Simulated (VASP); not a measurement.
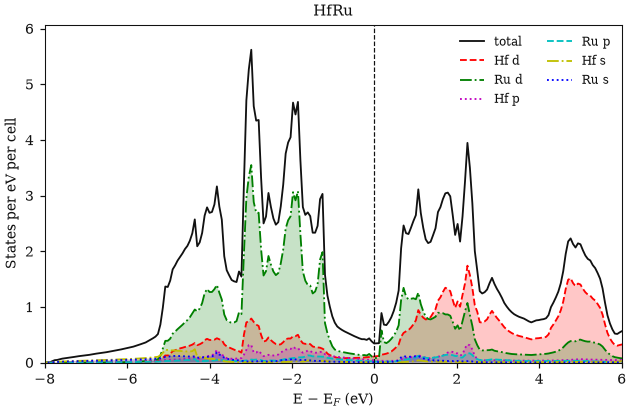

Density of states. Energies are counted from the Fermi level. The partial curves are projected inside the PAW spheres; the rest of the total lies in parts that aren't drawn and between the spheres.

Calculation on CsCl-type HfRu, space group Pm-3m, 2 atoms in the cell; cubic a = 3.225 Å.

Method: PBE, VASP PAW PBE potentials, release 64 (Hf_pv, Ru_pv), no spin polarisation, no spin-orbit coupling, 11×11×11 k mesh in the self-consistent step, 520 eV cutoff, Fermi-Dirac smearing of 0.08 eV (VASP).

Metal or insulator, and how many states lie at the Fermi level?

It is a metal. The density of states is about 0.36 per eV and cell at the Fermi level (mean within 0.1 eV) and changes fast nearby: within 0.3 eV it runs from 0.34 to 0.89 per eV and cell.

What carries the states at the Fermi level?

By projected weight, the states within 0.3 eV of the Fermi level are Ru d (52 %) and Hf d (30 %).

The density of states was taken on a 17×17×17 mesh with the tetrahedron method. Spin-orbit coupling is left out, which matters for Hf.

Run time: the VASP run behind this (2 atoms in its input) took 24 s of wall time on one MPI rank of Intel Xeon 6975P-C (Granite Rapids). Launch command: `mpirun -np 1 vasp_std > vasp.out`. The host was shared with other jobs, which can slow a run.
